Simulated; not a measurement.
# Run report: Sn16CS32 (charge +2), geometry relaxation (part 1 of 3)

System: Sn16CS32 (defect cell, 49 atoms in the cell, total charge +2).
Method: DFT PBE, scalar-relativistic, plane waves, PAW, no spin polarisation.

The structure derives from a Materials Project entry. It belongs to a series of runs on one base structure; here: C interstitial, charge +2, atoms relaxed at the host's cell. Figures and captions count atoms from 1; the log counts them from 0 in places.

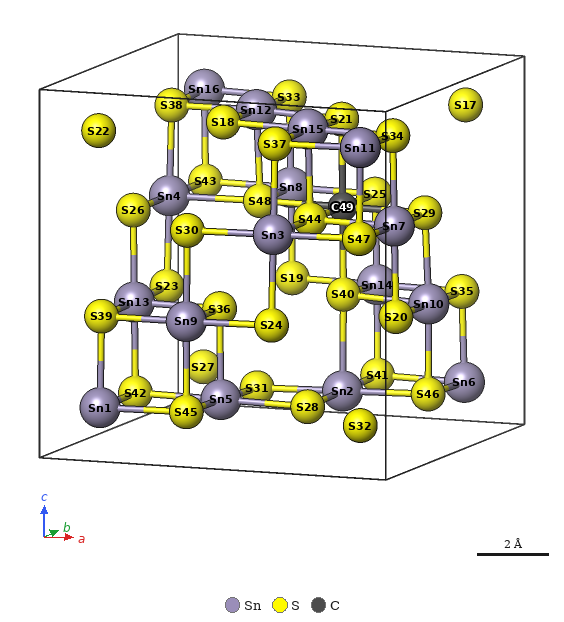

Fig. 1: The starting structure (ball-and-stick view of the cell of the calculation, seen slightly off an axis; atoms are numbered from 1 in the order of the input).

**The input**
```yaml
crystal:
  lattice:
    - [10.5503067518, 0.0, 0.0]
    - [0.0, -10.5503067518, 0.0]
    - [0.0, 0.0, -10.5503067518]
  atoms:
    - { symbol: Sn, position: [0.125, 0.125, 0.125] }
    - { symbol: Sn, position: [0.625, 0.625, 0.125] }
    - { symbol: Sn, position: [0.625, 0.125, 0.625] }
    - { symbol: Sn, position: [0.125, 0.625, 0.625] }
    - { symbol: Sn, position: [0.3739786318, 0.3739786318, 0.1243439182] }
    - { symbol: Sn, position: [0.8760213682, 0.8760213682, 0.1256560818] }
    - { symbol: Sn, position: [0.8736707401, 0.3763292599, 0.625] }
    - { symbol: Sn, position: [0.3763292599, 0.8736707401, 0.625] }
    - { symbol: Sn, position: [0.3739786318, 0.1243439182, 0.3739786318] }
    - { symbol: Sn, position: [0.8736707401, 0.625, 0.3763292599] }
    - { symbol: Sn, position: [0.8760213682, 0.1256560818, 0.8760213682] }
    - { symbol: Sn, position: [0.3763292599, 0.625, 0.8736707401] }
    - { symbol: Sn, position: [0.1243439182, 0.3739786318, 0.3739786318] }
    - { symbol: Sn, position: [0.625, 0.8736707401, 0.3763292599] }
    - { symbol: Sn, position: [0.625, 0.3763292599, 0.8736707401] }
    - { symbol: Sn, position: [0.1256560818, 0.8760213682, 0.8760213682] }
    - { symbol: S, position: [0.87860002, 0.87860002, 0.87860002] }
    - { symbol: S, position: [0.3790489481, 0.3790489481, 0.8772893387] }
    - { symbol: S, position: [0.3790489481, 0.8772893387, 0.3790489481] }
    - { symbol: S, position: [0.8772893387, 0.3790489481, 0.3790489481] }
    - { symbol: S, position: [0.623296744, 0.623296744, 0.8630926988] }
    - { symbol: S, position: [0.1220023049, 0.1220023049, 0.8772568256] }
    - { symbol: S, position: [0.1190831944, 0.6222635015, 0.3792836054] }
    - { symbol: S, position: [0.6222635015, 0.1190831944, 0.3792836054] }
    - { symbol: S, position: [0.623296744, 0.8630926988, 0.623296744] }
    - { symbol: S, position: [0.1190831944, 0.3792836054, 0.6222635015] }
    - { symbol: S, position: [0.1220023049, 0.8772568256, 0.1220023049] }
    - { symbol: S, position: [0.6222635015, 0.3792836054, 0.1190831944] }
    - { symbol: S, position: [0.8630926988, 0.623296744, 0.623296744] }
    - { symbol: S, position: [0.3792836054, 0.1190831944, 0.6222635015] }
    - { symbol: S, position: [0.3792836054, 0.6222635015, 0.1190831944] }
    - { symbol: S, position: [0.8772568256, 0.1220023049, 0.1220023049] }
    - { symbol: S, position: [0.3727106613, 0.8709510519, 0.8709510519] }
    - { symbol: S, position: [0.8709510519, 0.3727106613, 0.8709510519] }
    - { symbol: S, position: [0.8709510519, 0.8709510519, 0.3727106613] }
    - { symbol: S, position: [0.37139998, 0.37139998, 0.37139998] }
    - { symbol: S, position: [0.6277364985, 0.1309168056, 0.8707163946] }
    - { symbol: S, position: [0.1309168056, 0.6277364985, 0.8707163946] }
    - { symbol: S, position: [0.1279976951, 0.1279976951, 0.3727431744] }
    - { symbol: S, position: [0.626703256, 0.626703256, 0.3869073012] }
    - { symbol: S, position: [0.6277364985, 0.8707163946, 0.1309168056] }
    - { symbol: S, position: [0.1279976951, 0.3727431744, 0.1279976951] }
    - { symbol: S, position: [0.1309168056, 0.8707163946, 0.6277364985] }
    - { symbol: S, position: [0.626703256, 0.3869073012, 0.626703256] }
    - { symbol: S, position: [0.3727431744, 0.1279976951, 0.1279976951] }
    - { symbol: S, position: [0.8707163946, 0.6277364985, 0.1309168056] }
    - { symbol: S, position: [0.8707163946, 0.1309168056, 0.6277364985] }
    - { symbol: S, position: [0.3869073012, 0.626703256, 0.626703256] }
    - { symbol: C, position: [0.625, 0.625, 0.625] }
  host:
    lattice:
      - [0.0, 5.2751533759, 5.2751533759]
      - [5.2751533759, 0.0, 5.2751533759]
      - [5.2751533759, 5.2751533759, 0.0]
    atoms:
      - { symbol: Sn, position: [0.625, 0.125, 0.125] }
      - { symbol: Sn, position: [0.125, 0.625, 0.125] }
      - { symbol: Sn, position: [0.125, 0.125, 0.625] }
      - { symbol: Sn, position: [0.125, 0.125, 0.125] }
      - { symbol: S, position: [0.3649367121, 0.8783544293, 0.8783544293] }
      - { symbol: S, position: [0.8783544293, 0.3649367121, 0.8783544293] }
      - { symbol: S, position: [0.8783544293, 0.8783544293, 0.3649367121] }
      - { symbol: S, position: [0.8783544293, 0.8783544293, 0.8783544293] }
      - { symbol: S, position: [0.8850632879, 0.3716455707, 0.3716455707] }
      - { symbol: S, position: [0.3716455707, 0.8850632879, 0.3716455707] }
      - { symbol: S, position: [0.3716455707, 0.3716455707, 0.8850632879] }
      - { symbol: S, position: [0.3716455707, 0.3716455707, 0.3716455707] }
total_charge: 2
basis:
  ecutwfc: 420
  xc_grid: 2
kpoints:
  mp_grid: { grid: [2, 2, 2], shift: [0.5, 0.5, 0.5] }
hamiltonian:
  xc: pbe
scf:
  occupations: { method: gaussian, width: 0.01 }
output:
  forces: true
  stress: false
  eigenvalues: true
  charged_corrections:
    defect_position: [0.625, 0.625, 0.625]
    epsilon: [[14.0048, 0.0, 0.0], [0.0, 14.0048, 0.0], [0.0, 0.0, 14.0048]]
  write_density: true
  write_potential: true
  elf: true
  volumetric_format: npy
relax:
  adjacent_minimum: "off"
  f_tol: 0.025
  max_steps: 45
```

Command:
```bash
dft run input.yaml --threads 4 --pin off --max-ram 10240MiB --backend cpu --events-out ev --progress --plain --runs-dir out
```

**Output**
```
Engine: dft, aarch64-unknown-linux-gnu
Pseudopotentials: kind: paw
Pseudopotential: Sn, paw, valence charge 14, recommended cutoff 420 eV (normal), Sn.paw
Pseudopotential: S, paw, valence charge 6, recommended cutoff 420 eV (normal), S.paw
Pseudopotential: C, paw, valence charge 4, recommended cutoff 420 eV (normal), C.paw
Functional definition: PBE
  parameter kappa = 0.804
  parameter beta = 0.06672455060314922
  exchange = pbe_x(kappa = kappa, mu = beta*pi^2/3)
  correlation = pbe_c(beta = beta)
Crystal: 49 atoms, lattice volume = 1174.344 Å³
Basis set: ecut = 420 eV, 22983 PW (Γ), exchange–correlation on 144×144×144 points (8 copies of the dense FFT grid, shifted against one another)
Bands: 258, of which v1, the nominal top of the filled ones, is band 209 counted from 1 (208 counted from 0)
Symmetry: 12 space group operations
Space group: R-3m (ITA 166), of the structure as read, at distance tolerance 1.1e-4 Å
k-points: 2 of 8
Non-local potential: Sn, projectors of the file, l = 0: 2, l = 1: 2, l = 2: 2, l = 3: 2
Non-local potential: S, projectors of the file, l = 0: 2, l = 1: 2, l = 2: 2
Non-local potential: C, projectors of the file, l = 0: 2, l = 1: 2, l = 2: 1
PAW form: soft (Blöchl's): semilocal exchange-correlation on the pseudo side does not see the compensation charge
PAW one-centre angular grid: Sn, 590 points (default); XC on 64 Gauss nodes
PAW one-centre angular grid: S, 110 points (default); XC on 64 Gauss nodes
PAW one-centre angular grid: C, 110 points (default); XC on 64 Gauss nodes
Initial density: superposition of atomic densities (neutral atoms scaled as one to the charged cell's electrons: chi_scale 0, normalization atom), corrected by the library's trained network
Initial wavefunctions: pseudopotential atomic-orbital guess
Functional: x = pbe(κ = 0.804, μ = 0.2195149727645171), c = pbe(β = 0.06672455060314922)
SCF iter   1: F=—  HF=-125530.076112 eV  |F-HF|=—  |Δ(HF+E_count)|=         —  Δρ=8.83e-3  dr2=2.36e0  ethr=1.77e-3  ⟨swp⟩=6.5  Hψ=2133  notcnv=0  defer=21
preconditioner: auto → Resta (q_TF=auto, 2.297 Å⁻¹)  ε∞=3.1  [insulator: Δε(μ)=1.092 eV  Ē_g=15.352 eV  σ=0.010 eV  W_gap=1.00  n_scr=250 (ndim 8)  ℏωp=22.2 eV  f_vac=0.048  D(μ)=0.00/eV (n_scr^D=0)  ε∞_Penn≈3.1]
SCF iter   2: F=—  HF=-125529.429900 eV  |F-HF|=—  |Δ(HF+E_count)|=   6.46e-1  Δρ=3.59e-3  dr2=3.16e-1  ethr=5.65e-4  ⟨swp⟩=2.5  Hψ=879  notcnv=0  defer=87
SCF iter   3: F=—  HF=-125529.383095 eV  |F-HF|=—  |Δ(HF+E_count)|=   4.68e-2  Δρ=2.29e-3  dr2=1.69e-1  ethr=7.57e-5  ⟨swp⟩=4.0  Hψ=652  notcnv=0  defer=87
SCF iter   4: F=—  HF=-125529.354280 eV  |F-HF|=—  |Δ(HF+E_count)|=   2.88e-2  Δρ=7.22e-4  dr2=1.11e-2  ethr=4.05e-5  ⟨swp⟩=3.0  Hψ=643  notcnv=0  defer=87
SCF iter   5: F=—  HF=-125529.350102 eV  |F-HF|=—  |Δ(HF+E_count)|=   4.18e-3  Δρ=1.87e-4  dr2=7.17e-4  ethr=2.65e-6  ⟨swp⟩=2.5  Hψ=833  notcnv=0  defer=87
SCF iter   6: F=—  HF=-125529.350218 eV  |F-HF|=—  |Δ(HF+E_count)|=   1.15e-4  Δρ=7.93e-5  dr2=1.30e-4  ethr=1.71e-7  ⟨swp⟩=2.0  Hψ=641  notcnv=0  defer=87
SCF iter   7: F=—  HF=-125529.350310 eV  |F-HF|=—  |Δ(HF+E_count)|=   9.20e-5  Δρ=3.02e-5  dr2=1.75e-5  ethr=3.10e-8  ⟨swp⟩=2.0  Hψ=657  notcnv=0  defer=87
SCF iter   8: F=-125529.350327 eV  HF=-125529.350326 eV  |F-HF|=1.43e-6  |Δ(HF+E_count)|=   1.63e-5  Δρ=1.08e-5  dr2=3.12e-6  ethr=3.74e-9  ⟨swp⟩=19.5  Hψ=5659  notcnv=0
SCF 1 converged in 8 iterations: F = -125529.350327 eV  dr2 = 3.12e-6
  greatest PAW one-centre occupation: 0.993 electrons in one spin orbital (limit 2), on the Sn atom at site 11 (counted from 0), in its partial waves of l = 2
relax step   1: F+E_penalty+E_count = -125529.35032735 eV  Δ(F+E_penalty+E_count) = +0.000e0 eV  max|allowed force component| = 2.374e-1 eV/Å  Δτ_max = 0.0000 Å  (8 SCF iters, dr2 threshold 1.56e-5 eV, accepted)
Initial density: handed on by an earlier stage of this run
Initial wavefunctions: those handed on with the density
iter 1 solved again at ethr=1.61e-5 eV; its pass at ethr=3.10e-3 eV (dr2=6.74e-2 eV) is discarded
SCF iter   1: F=—  HF=-125529.381807 eV  |F-HF|=—  |Δ(HF+E_count)|=         —  Δρ=1.89e-3  dr2=7.30e-2  ethr=1.61e-5  ⟨swp⟩=2.0  Hψ=1416  notcnv=0  defer=88
preconditioner: auto → Resta (q_TF=auto, 2.297 Å⁻¹)  ε∞=3.1  [insulator: Δε(μ)=1.154 eV  Ē_g=15.165 eV  σ=0.010 eV  W_gap=1.00  n_scr=250 (ndim 8)  ℏωp=22.2 eV  f_vac=0.056  D(μ)=0.00/eV (n_scr^D=0)  ε∞_Penn≈3.1]
SCF iter   2: F=—  HF=-125529.369159 eV  |F-HF|=—  |Δ(HF+E_count)|=   1.26e-2  Δρ=9.71e-4  dr2=1.45e-2  ethr=1.61e-5  ⟨swp⟩=3.0  Hψ=640  notcnv=0  defer=88
SCF iter   3: F=—  HF=-125529.367940 eV  |F-HF|=—  |Δ(HF+E_count)|=   1.22e-3  Δρ=5.82e-4  dr2=6.95e-3  ethr=3.46e-6  ⟨swp⟩=3.0  Hψ=640  notcnv=0  defer=88
SCF iter   4: F=—  HF=-125529.367186 eV  |F-HF|=—  |Δ(HF+E_count)|=   7.54e-4  Δρ=2.17e-4  dr2=6.37e-4  ethr=1.66e-6  ⟨swp⟩=2.0  Hψ=630  notcnv=0  defer=88
SCF iter   5: F=—  HF=-125529.367605 eV  |F-HF|=—  |Δ(HF+E_count)|=   4.20e-4  Δρ=6.13e-5  dr2=6.55e-5  ethr=1.52e-7  ⟨swp⟩=2.0  Hψ=696  notcnv=0  defer=88
SCF iter   6: F=—  HF=-125529.367611 eV  |F-HF|=—  |Δ(HF+E_count)|=   5.55e-6  Δρ=2.44e-5  dr2=7.31e-6  ethr=1.57e-8  ⟨swp⟩=2.0  Hψ=622  notcnv=0  defer=88
SCF iter   7: F=-125529.367615 eV  HF=-125529.367615 eV  |F-HF|=2.92e-7  |Δ(HF+E_count)|=   4.59e-6  Δρ=8.82e-6  dr2=1.91e-6  ethr=8.43e-10  ⟨swp⟩=18.0  Hψ=4655  notcnv=0
SCF 2 converged in 7 iterations: F = -125529.367615 eV  dr2 = 1.91e-6
  greatest PAW one-centre occupation: 0.993 electrons in one spin orbital (limit 2), on the Sn atom at site 2 (counted from 0), in its partial waves of l = 2
relax step   2: F+E_penalty+E_count = -125529.36761517 eV  Δ(F+E_penalty+E_count) = -1.729e-2 eV  max|allowed force component| = 2.094e-1 eV/Å  Δτ_max = 0.0516 Å  (7 SCF iters, dr2 threshold 3.52e-6 eV, accepted)
SCF iter   1: F=—  HF=-125529.408252 eV  |F-HF|=—  |Δ(HF+E_count)|=         —  Δρ=1.17e-3  dr2=1.25e-2  ethr=4.58e-5  ⟨swp⟩=3.0  Hψ=887  notcnv=0  defer=88
preconditioner: auto → Resta (q_TF=auto, 2.297 Å⁻¹)  ε∞=3.1  [insulator: Δε(μ)=1.128 eV  Ē_g=15.151 eV  σ=0.010 eV  W_gap=1.00  n_scr=250 (ndim 8)  ℏωp=22.2 eV  f_vac=0.054  D(μ)=0.00/eV (n_scr^D=0)  ε∞_Penn≈3.1]
SCF iter   2: F=—  HF=-125529.404848 eV  |F-HF|=—  |Δ(HF+E_count)|=   3.40e-3  Δρ=5.56e-4  dr2=2.43e-3  ethr=3.00e-6  ⟨swp⟩=2.5  Hψ=925  notcnv=0  defer=88
SCF iter   3: F=—  HF=-125529.404710 eV  |F-HF|=—  |Δ(HF+E_count)|=   1.38e-4  Δρ=1.70e-4  dr2=5.94e-4  ethr=5.81e-7  ⟨swp⟩=2.0  Hψ=675  notcnv=0  defer=88
SCF iter   4: F=—  HF=-125529.404688 eV  |F-HF|=—  |Δ(HF+E_count)|=   2.11e-5  Δρ=1.11e-4  dr2=3.93e-4  ethr=1.42e-7  ⟨swp⟩=2.0  Hψ=628  notcnv=0  defer=88
SCF iter   5: F=—  HF=-125529.404647 eV  |F-HF|=—  |Δ(HF+E_count)|=   4.19e-5  Δρ=2.96e-5  dr2=1.58e-5  ethr=9.40e-8  ⟨swp⟩=2.0  Hψ=610  notcnv=0  defer=88
SCF iter   6: F=-125529.404648 eV  HF=-125529.404648 eV  |F-HF|=3.88e-7  |Δ(HF+E_count)|=   9.79e-7  Δρ=1.18e-5  dr2=2.29e-6  ethr=6.56e-10  ⟨swp⟩=15.5  Hψ=4432  notcnv=0
SCF 3 converged in 6 iterations: F = -125529.404648 eV  dr2 = 2.29e-6
relax step   3: F+E_penalty+E_count = -125529.40464794 eV  Δ(F+E_penalty+E_count) = -3.703e-2 eV  max|allowed force component| = 2.471e-2 eV/Å  Δτ_max = 0.0223 Å  (6 SCF iters, dr2 threshold 2.74e-6 eV, accepted)
iter 1 solved again at ethr=5.46e-10 eV; its pass at ethr=3.10e-3 eV (dr2=2.28e-6 eV) is discarded
SCF iter   1: F=—  HF=-125529.404783 eV  |F-HF|=—  |Δ(HF+E_count)|=         —  Δρ=1.19e-5  dr2=2.28e-6  ethr=5.46e-10  ⟨swp⟩=1.0  Hψ=1204  notcnv=0
preconditioner: auto → Resta (q_TF=auto, 2.297 Å⁻¹)  ε∞=3.1  [insulator: Δε(μ)=1.118 eV  Ē_g=15.148 eV  σ=0.010 eV  W_gap=1.00  n_scr=250 (ndim 8)  ℏωp=22.2 eV  f_vac=0.054  D(μ)=0.00/eV (n_scr^D=0)  ε∞_Penn≈3.1]
SCF iter   2: F=—  HF=-125529.404648 eV  |F-HF|=—  |Δ(HF+E_count)|=   1.35e-4  Δρ=7.21e-6  dr2=9.48e-7  ethr=5.46e-10  ⟨swp⟩=2.0  Hψ=686  notcnv=0
SCF iter   3: F=—  HF=-125529.404648 eV  |F-HF|=—  |Δ(HF+E_count)|=   3.84e-7  Δρ=4.93e-6  dr2=5.66e-7  ethr=2.27e-10  ⟨swp⟩=2.0  Hψ=619  notcnv=0
SCF iter   4: F=—  HF=-125529.404649 eV  |F-HF|=—  |Δ(HF+E_count)|=   2.16e-7  Δρ=2.01e-6  dr2=1.11e-7  ethr=1.35e-10  ⟨swp⟩=2.0  Hψ=622  notcnv=0
SCF iter   5: F=-125529.404649 eV  HF=-125529.404649 eV  |F-HF|=3.01e-9  |Δ(HF+E_count)|=   1.37e-9  Δρ=5.29e-7  dr2=3.23e-9  ethr=2.39e-11  ⟨swp⟩=8.5  Hψ=2956  notcnv=0
SCF 4 converged in 5 iterations: F = -125529.404649 eV  dr2 = 3.23e-9
  greatest PAW one-centre occupation: 0.993 electrons in one spin orbital (limit 2), on the Sn atom at site 3 (counted from 0), in its partial waves of l = 2
relax step   4: F+E_penalty+E_count = -125529.40464871 eV  Δ(F+E_penalty+E_count) = -7.752e-7 eV  max|allowed force component| = 2.472e-2 eV/Å  Δτ_max = 0.0000 Å  (5 SCF iters, accepted)
```

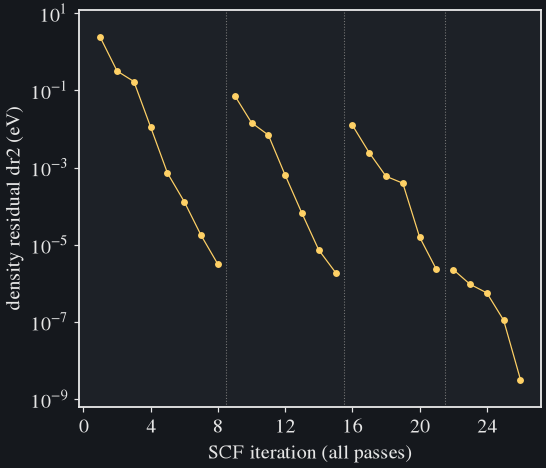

Fig. 2: Convergence of the self-consistent field: density residual dr2 against the SCF iteration. The dotted lines part the SCF passes of the relaxation: geometry steps, rejected trials and re-solves on a re-selected basis. The passes take 8, 7, 6 and 5 iterations.

Run time: the PBE relaxation behind this (49 atoms in its input) needed 76 s of wall time on 4 threads of Arm Neoverse V1, with a peak memory of 3.1 GiB. The machine was shared, so the time is rough. The program was a development build.
